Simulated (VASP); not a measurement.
## Run report: CdTe, optical-spectrum calculation (part 2 of 3)

The same run, continued: CdTe (F-43m, 2 atoms in the cell); Kohn-Sham DFT of a periodic cell, PBE, VASP PAW PBE potentials, recommended, no spin polarisation (VASP 6.6.1); cutoff 520 eV, 8×8×8 k-mesh, Gaussian smearing of 0.03 eV. The structure derives from an entry of the Crystallography Open Database.

Geometry of the input (Å; fractional positions):
```
0.0000  3.2478  3.2478
3.2478  0.0000  3.2478
3.2478  3.2478  0.0000
Cd 0.0000  0.0000  0.0000
Te 0.2500  0.2500  0.2500
```

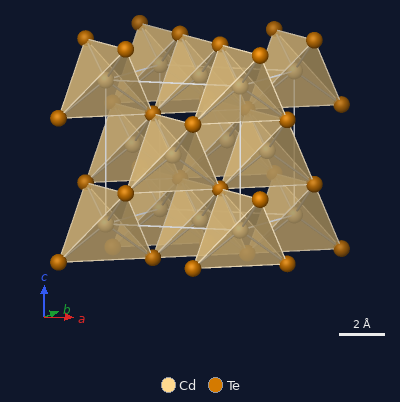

**Figure 1.** The structure as given in the input (polyhedral view of the cell 4 times as large as that of the calculation, set on its symmetry axes, seen slightly off an axis; polyhedra are completed across the faces of the cell).

## Parts of OUTCAR, continued
```
 electrical conductivity sigma (Mega S m-1) (frequency dependency in vasprun.xml)
  --------------------------------------------------------------------------------------
       0.000       0.000       0.000
       0.000       0.000      -0.000
       0.000      -0.000       0.000

  frequency dependent IMAGINARY DIELECTRIC FUNCTION (independent particle, no local field effects) density-density
     E(ev)      X         Y         Z        XY        YZ        ZX
  --------------------------------------------------------------------------------------------------------------
     0.00000     0.00000     0.00000     0.00000     0.00000     0.00000     0.00000
     0.51213     1.24582     1.24582     1.24582    -0.00000    -0.00000    -0.00000
     1.02426     1.17639     1.17639     1.17639    -0.00000    -0.00000    -0.00000
     1.53640     1.47902     1.47902     1.47902    -0.00000    -0.00000    -0.00000
     2.04853     1.93284     1.93284     1.93284    -0.00000     0.00000    -0.00000
     2.56066    10.43284    10.43284    10.43284     0.00000     0.00000    -0.00000
     3.07279     7.83773     7.83773     7.83773     0.00000     0.00000    -0.00000
     3.58492     6.41309     6.41309     6.41309    -0.00000    -0.00000     0.00000
     4.09705     7.33797     7.33797     7.33797    -0.00000    -0.00000     0.00000
     4.60919     9.69302     9.69302     9.69302    -0.00000     0.00000    -0.00000
     5.12132    10.41580    10.41580    10.41580    -0.00000    -0.00000     0.00000
     5.63345     9.28784     9.28784     9.28784     0.00000    -0.00000    -0.00000
     6.14558     5.23248     5.23248     5.23248     0.00000    -0.00000    -0.00000
     6.65771     4.91670     4.91670     4.91670     0.00000    -0.00000    -0.00000
     7.16984     2.41733     2.41733     2.41733     0.00000    -0.00000    -0.00000
     7.68198     2.58735     2.58735     2.58735     0.00000    -0.00000    -0.00000
     8.19411     2.05586     2.05586     2.05586     0.00000    -0.00000    -0.00000
     8.70624     1.70961     1.70961     1.70961     0.00000     0.00000     0.00000
     9.21837     1.02685     1.02685     1.02685     0.00000    -0.00000    -0.00000
     9.73050     1.25205     1.25205     1.25205     0.00000    -0.00000     0.00000
    10.24264     0.88953     0.88953     0.88953    -0.00000    -0.00000    -0.00000
    10.75477     0.90214     0.90214     0.90214     0.00000    -0.00000    -0.00000
    11.26690     0.92383     0.92383     0.92383    -0.00000    -0.00000     0.00000
    11.77903     0.71097     0.71097     0.71097     0.00000    -0.00000    -0.00000
    12.29116     0.58700     0.58700     0.58700    -0.00000    -0.00000    -0.00000
    12.80329     0.64312     0.64312     0.64312     0.00000    -0.00000     0.00000
    13.31543     0.73259     0.73259     0.73259     0.00000     0.00000    -0.00000
    13.82756     0.62847     0.62847     0.62847     0.00000     0.00000     0.00000
    14.33969     0.37600     0.37600     0.37600     0.00000    -0.00000     0.00000
    14.85182     0.48690     0.48690     0.48690     0.00000    -0.00000     0.00000
    15.36395     0.48219     0.48219     0.48219     0.00000    -0.00000     0.00000
    15.87609     0.34957     0.34957     0.34957     0.00000    -0.00000     0.00000
    16.38822     0.34844     0.34844     0.34844     0.00000    -0.00000     0.00000
    16.90035     0.30077     0.30077     0.30077     0.00000    -0.00000     0.00000
    17.41248     0.31172     0.31172     0.31172     0.00000    -0.00000     0.00000
    17.92461     0.34226     0.34226     0.34226    -0.00000    -0.00000     0.00000
    18.43674     0.33183     0.33183     0.33183     0.00000    -0.00000     0.00000
    18.94888     0.39873     0.39873     0.39873    -0.00000    -0.00000    -0.00000
    19.46101     0.35793     0.35793     0.35793     0.00000    -0.00000     0.00000
    19.97314     0.25363     0.25363     0.25363     0.00000    -0.00000     0.00000
    20.48527     0.23879     0.23879     0.23879     0.00000    -0.00000    -0.00000
    20.99740     0.32026     0.32026     0.32026     0.00000     0.00000     0.00000
    21.50953     0.25317     0.25317     0.25317     0.00000    -0.00000    -0.00000
    22.02167     0.20042     0.20042     0.20042     0.00000    -0.00000    -0.00000
    22.53380     0.20690     0.20690     0.20690     0.00000    -0.00000     0.00000
    23.04593     0.19840     0.19840     0.19840     0.00000    -0.00000     0.00000
    23.55806     0.27742     0.27742     0.27742     0.00000    -0.00000     0.00000
    24.07019     0.20214     0.20214     0.20214     0.00000    -0.00000     0.00000
    24.58233     0.19679     0.19679     0.19679     0.00000    -0.00000     0.00000
    25.09446     0.17931     0.17931     0.17931     0.00000    -0.00000     0.00000
    25.60659     0.14349     0.14349     0.14349     0.00000    -0.00000     0.00000
    26.11872     0.16579     0.16579     0.16579     0.00000    -0.00000     0.00000
    26.63085     0.23416     0.23416     0.23416     0.00000    -0.00000     0.00000
    27.14298     0.16268     0.16268     0.16268     0.00000    -0.00000     0.00000
    27.65512     0.17141     0.17141     0.17141     0.00000    -0.00000    -0.00000
    28.16725     0.18821     0.18821     0.18821     0.00000    -0.00000     0.00000
    28.67938     0.14005     0.14005     0.14005     0.00000    -0.00000     0.00000
    29.19151     0.15034     0.15034     0.15034     0.00000    -0.00000     0.00000
    29.70364     0.17913     0.17913     0.17913     0.00000    -0.00000     0.00000
    30.21578     0.14931     0.14931     0.14931     0.00000    -0.00000     0.00000
    30.72791     0.10714     0.10714     0.10714     0.00000    -0.00000     0.00000
    31.24004     0.14591     0.14591     0.14591    -0.00000    -0.00000     0.00000
    31.75217     0.13349     0.13349     0.13349     0.00000    -0.00000     0.00000
    32.26430     0.16780     0.16780     0.16780     0.00000    -0.00000     0.00000
    32.77643     0.16232     0.16232     0.16232     0.00000    -0.00000     0.00000
    33.28857     0.09953     0.09953     0.09953    -0.00000    -0.00000     0.00000
    33.80070     0.10780     0.10780     0.10780     0.00000    -0.00000     0.00000
    34.31283     0.13565     0.13565     0.13565    -0.00000    -0.00000     0.00000
    34.82496     0.22247     0.22247     0.22247     0.00000    -0.00000     0.00000
    35.33709     0.11896     0.11896     0.11896     0.00000    -0.00000     0.00000
    35.84922     0.11730     0.11730     0.11730    -0.00000    -0.00000     0.00000
    36.36136     0.09568     0.09568     0.09568     0.00000    -0.00000     0.00000
    36.87349     0.10666     0.10666     0.10666     0.00000    -0.00000     0.00000
    37.38562     0.12425     0.12425     0.12425     0.00000    -0.00000     0.00000
    37.89775     0.12462     0.12462     0.12462     0.00000    -0.00000     0.00000
    38.40988     0.08296     0.08296     0.08296     0.00000    -0.00000     0.00000
    38.92202     0.05360     0.05360     0.05360     0.00000    -0.00000    -0.00000
    39.43415     0.01250     0.01250     0.01250     0.00000    -0.00000     0.00000
    39.94628     0.00662     0.00662     0.00662     0.00000    -0.00000     0.00000
    40.45841     0.00452     0.00452     0.00452     0.00000    -0.00000     0.00000
    40.97054     0.00344     0.00344     0.00344     0.00000    -0.00000     0.00000
    41.48267     0.00252     0.00252     0.00252     0.00000    -0.00000     0.00000
    41.99481     0.00185     0.00185     0.00185     0.00000    -0.00000     0.00000
    42.50694     0.00157     0.00157     0.00157     0.00000    -0.00000     0.00000
    43.01907     0.00140     0.00140     0.00140     0.00000    -0.00000     0.00000
    43.53120     0.00127     0.00127     0.00127     0.00000    -0.00000     0.00000
    44.04333     0.00116     0.00116     0.00116     0.00000    -0.00000     0.00000
    44.55547     0.00107     0.00107     0.00107     0.00000    -0.00000     0.00000
    45.06760     0.00100     0.00100     0.00100     0.00000    -0.00000     0.00000
    45.57973     0.00093     0.00093     0.00093     0.00000    -0.00000     0.00000
    46.09186     0.00087     0.00087     0.00087     0.00000    -0.00000     0.00000
    46.60399     0.00082     0.00082     0.00082     0.00000    -0.00000     0.00000
    47.11612     0.00077     0.00077     0.00077     0.00000    -0.00000     0.00000
    47.62826     0.00073     0.00073     0.00073     0.00000    -0.00000     0.00000
    48.14039     0.00069     0.00069     0.00069     0.00000    -0.00000     0.00000
    48.65252     0.00066     0.00066     0.00066     0.00000    -0.00000     0.00000
    49.16465     0.00063     0.00063     0.00063     0.00000    -0.00000     0.00000
    49.67678     0.00060     0.00060     0.00060     0.00000    -0.00000     0.00000
    50.18891     0.00057     0.00057     0.00057     0.00000    -0.00000     0.00000
    50.70105     0.00055     0.00055     0.00055     0.00000    -0.00000     0.00000

  frequency dependent      REAL DIELECTRIC FUNCTION (independent particle, no local field effects) density-density
     E(ev)        X           Y           Z          XY          YZ          ZX
  --------------------------------------------------------------------------------------------------------------
     0.00000    10.83390    10.83390    10.83390    -0.00000    -0.00000    -0.00000
     0.51213    12.41816    12.41816    12.41816     0.00000     0.00000    -0.00000
     1.02426     7.58550     7.58550     7.58550     0.00000     0.00000    -0.00000
     1.53640    11.60056    11.60056    11.60056     0.00000     0.00000    -0.00000
     2.04853    10.20669    10.20669    10.20669     0.00000     0.00000    -0.00000
     2.56066     5.47121     5.47121     5.47121     0.00000     0.00000     0.00000
     3.07279     9.43100     9.43100     9.43100     0.00000     0.00000     0.00000
     3.58492     3.49614     3.49614     3.49614    -0.00000    -0.00000     0.00000
     4.09705    10.13394    10.13394    10.13394    -0.00000    -0.00000     0.00000
     4.60919    -2.24451    -2.24451    -2.24451     0.00000    -0.00000     0.00000
     5.12132     2.46774     2.46774     2.46774     0.00000    -0.00000     0.00000
     5.63345    -1.63001    -1.63001    -1.63001     0.00000     0.00000    -0.00000
     6.14558    -1.32789    -1.32789    -1.32789     0.00000    -0.00000    -0.00000
     6.65771    -3.67292    -3.67292    -3.67292    -0.00000     0.00000    -0.00000
     7.16984    -3.26994    -3.26994    -3.26994    -0.00000     0.00000     0.00000
     7.68198    -2.36655    -2.36655    -2.36655     0.00000     0.00000     0.00000
     8.19411    -1.73675    -1.73675    -1.73675    -0.00000     0.00000    -0.00000
     8.70624    -1.42142    -1.42142    -1.42142     0.00000    -0.00000     0.00000
     9.21837    -0.99264    -0.99264    -0.99264     0.00000     0.00000     0.00000
     9.73050    -0.64145    -0.64145    -0.64145     0.00000     0.00000     0.00000
    10.24264    -0.93671    -0.93671    -0.93671     0.00000     0.00000     0.00000
    10.75477    -0.37610    -0.37610    -0.37610    -0.00000    -0.00000     0.00000
    11.26690    -0.35464    -0.35464    -0.35464    -0.00000     0.00000     0.00000
    11.77903    -0.32090    -0.32090    -0.32090     0.00000    -0.00000    -0.00000
    12.29116     0.03389     0.03389     0.03389     0.00000    -0.00000     0.00000
    12.80329    -0.03753    -0.03753    -0.03753     0.00000     0.00000     0.00000
    13.31543     0.08734     0.08734     0.08734     0.00000     0.00000    -0.00000
    13.82756    -0.09921    -0.09921    -0.09921    -0.00000    -0.00000     0.00000
    14.33969     0.03868     0.03868     0.03868    -0.00000    -0.00000     0.00000
    14.85182     0.18336     0.18336     0.18336     0.00000     0.00000     0.00000
    15.36395     0.26903     0.26903     0.26903     0.00000     0.00000     0.00000
    15.87609     0.33240     0.33240     0.33240    -0.00000     0.00000    -0.00000
    16.38822     0.32162     0.32162     0.32162     0.00000     0.00000     0.00000
    16.90035     0.39177     0.39177     0.39177     0.00000     0.00000    -0.00000
    17.41248     0.43621     0.43621     0.43621    -0.00000    -0.00000    -0.00000
    17.92461     0.48387     0.48387     0.48387    -0.00000    -0.00000    -0.00000
    18.43674     0.55882     0.55882     0.55882     0.00000    -0.00000    -0.00000
    18.94888     0.44397     0.44397     0.44397    -0.00000     0.00000    -0.00000
    19.46101     0.40867     0.40867     0.40867     0.00000     0.00000     0.00000
    19.97314     0.55881     0.55881     0.55881     0.00000     0.00000     0.00000
    20.48527     0.55239     0.55239     0.55239     0.00000     0.00000    -0.00000
    20.99740     0.55836     0.55836     0.55836    -0.00000    -0.00000     0.00000
    21.50953     0.52353     0.52353     0.52353     0.00000     0.00000    -0.00000
    22.02167     0.54238     0.54238     0.54238    -0.00000    -0.00000     0.00000
    22.53380     0.58504     0.58504     0.58504     0.00000     0.00000     0.00000
    23.04593     0.64587     0.64587     0.64587    -0.00000    -0.00000     0.00000
    23.55806     0.63003     0.63003     0.63003    -0.00000    -0.00000    -0.00000
    24.07019     0.62004     0.62004     0.62004     0.00000    -0.00000     0.00000
    24.58233     0.61177     0.61177     0.61177    -0.00000    -0.00000     0.00000
    25.09446     0.64692     0.64692     0.64692    -0.00000    -0.00000     0.00000
    25.60659     0.69209     0.69209     0.69209    -0.00000     0.00000    -0.00000
    26.11872     0.71999     0.71999     0.71999     0.00000     0.00000    -0.00000
    26.63085     0.68983     0.68983     0.68983    -0.00000     0.00000    -0.00000
    27.14298     0.69732     0.69732     0.69732    -0.00000     0.00000    -0.00000
    27.65512     0.71534     0.71534     0.71534    -0.00000     0.00000    -0.00000
    28.16725     0.69451     0.69451     0.69451     0.00000     0.00000    -0.00000
    28.67938     0.70034     0.70034     0.70034     0.00000     0.00000     0.00000
    29.19151     0.74970     0.74970     0.74970    -0.00000    -0.00000     0.00000
    29.70364     0.73917     0.73917     0.73917     0.00000    -0.00000    -0.00000
    30.21578     0.70282     0.70282     0.70282    -0.00000     0.00000    -0.00000
    30.72791     0.72070     0.72070     0.72070    -0.00000    -0.00000    -0.00000
    31.24004     0.77437     0.77437     0.77437    -0.00000    -0.00000    -0.00000
    31.75217     0.77921     0.77921     0.77921     0.00000    -0.00000     0.00000
    32.26430     0.75336     0.75336     0.75336     0.00000    -0.00000     0.00000
    32.77643     0.75560     0.75560     0.75560    -0.00000     0.00000     0.00000
    33.28857     0.70440     0.70440     0.70440    -0.00000    -0.00000    -0.00000
    33.80070     0.80440     0.80440     0.80440     0.00000    -0.00000    -0.00000
    34.31283     0.80941     0.80941     0.80941     0.00000    -0.00000    -0.00000
    34.82496     0.78258     0.78258     0.78258    -0.00000    -0.00000    -0.00000
    35.33709     0.69764     0.69764     0.69764     0.00000    -0.00000    -0.00000
    35.84922     0.72610     0.72610     0.72610     0.00000    -0.00000     0.00000
    36.36136     0.75304     0.75304     0.75304    -0.00000     0.00000    -0.00000
    36.87349     0.76905     0.76905     0.76905    -0.00000     0.00000    -0.00000
    37.38562     0.75014     0.75014     0.75014     0.00000    -0.00000    -0.00000
    37.89775     0.73471     0.73471     0.73471     0.00000     0.00000    -0.00000
    38.40988     0.70363     0.70363     0.70363     0.00000     0.00000     0.00000
    38.92202     0.69894     0.69894     0.69894    -0.00000    -0.00000    -0.00000
    39.43415     0.72603     0.72603     0.72603    -0.00000     0.00000    -0.00000
    39.94628     0.75399     0.75399     0.75399    -0.00000     0.00000    -0.00000
    40.45841     0.77165     0.77165     0.77165    -0.00000     0.00000    -0.00000
    40.97054     0.78503     0.78503     0.78503    -0.00000     0.00000    -0.00000
    41.48267     0.79620     0.79620     0.79620    -0.00000     0.00000    -0.00000
    41.99481     0.80567     0.80567     0.80567    -0.00000     0.00000    -0.00000
    42.50694     0.81428     0.81428     0.81428    -0.00000     0.00000    -0.00000
    43.01907     0.82186     0.82186     0.82186    -0.00000     0.00000    -0.00000
    43.53120     0.82867     0.82867     0.82867    -0.00000     0.00000    -0.00000
    44.04333     0.83488     0.83488     0.83488    -0.00000     0.00000    -0.00000
    44.55547     0.84059     0.84059     0.84059    -0.00000     0.00000    -0.00000
    45.06760     0.84587     0.84587     0.84587    -0.00000     0.00000    -0.00000
    45.57973     0.85080     0.85080     0.85080    -0.00000     0.00000    -0.00000
    46.09186     0.85540     0.85540     0.85540    -0.00000     0.00000    -0.00000
    46.60399     0.85973     0.85973     0.85973    -0.00000     0.00000    -0.00000
    47.11612     0.86381     0.86381     0.86381    -0.00000     0.00000    -0.00000
    47.62826     0.86767     0.86767     0.86767    -0.00000     0.00000    -0.00000
    48.14039     0.87132     0.87132     0.87132    -0.00000     0.00000    -0.00000
    48.65252     0.87479     0.87479     0.87479    -0.00000     0.00000    -0.00000
    49.16465     0.87809     0.87809     0.87809    -0.00000     0.00000    -0.00000
    49.67678     0.88123     0.88123     0.88123    -0.00000     0.00000    -0.00000
    50.18891     0.88423     0.88423     0.88423    -0.00000     0.00000    -0.00000
    50.70105     0.88710     0.88710     0.88710    -0.00000     0.00000    -0.00000
```

The VASP run behind this (2 atoms in its input) took 83 s (wall time) on one MPI rank of Intel Xeon Platinum 8488C (Sapphire Rapids). Command: `mpirun -np 1 vasp_std > vasp.out`. The host was shared with other jobs.
